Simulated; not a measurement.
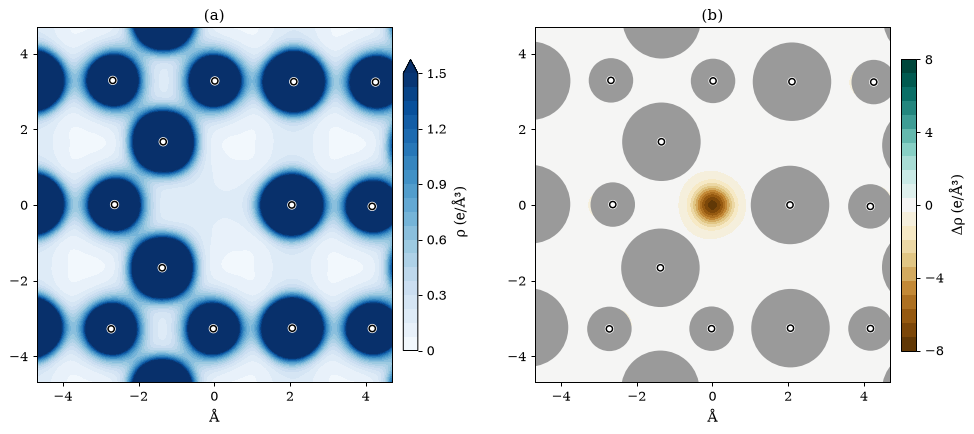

A point defect in ZrO2, in a 48-site supercell (relaxed): (a) valence pseudo-density and (b) its difference from the perfect crystal, on a plane through the defect site (centre) and two of its neighbours; periodic copies of the defect may show near the edges. Circles mark nuclei; grey discs cover the cores in (b).

Host space group P4_2/mnm; k mesh 2×2×1, Gaussian smearing of 0.05 eV; spin-polarised. The host cell comes from a database of computed structures, not from a measurement. Periodic copies of the defect are only 7.6 Å apart, so its states may overlap. The defect started at one place with small seeded moments; other sites and spin states weren't tried.

Method: DFT PBE, scalar-relativistic, plane waves, PAW.

Which defect is it: a zirconium vacancy, interstitial Li or an oxygen vacancy?

An oxygen vacancy: the site holds no atom, and the density that its bonds or shells gave is missing. Counted by group (filled d shells left out), the cell holds 6 valence electrons fewer than the perfect one, and no moment.

Timing: 3 timed runs behind this (inputs of 47 to 48 atoms) needed 2.6 to 83 s of wall time each, on 4 threads of AMD EPYC 9R45 (Zen 5). Launch command: `dft run input.yaml --threads 4 --pin off --max-ram 10240MiB --backend cpu --events-out ev --progress --plain --runs-dir out`. The machines were shared with other jobs. The program was a development build.
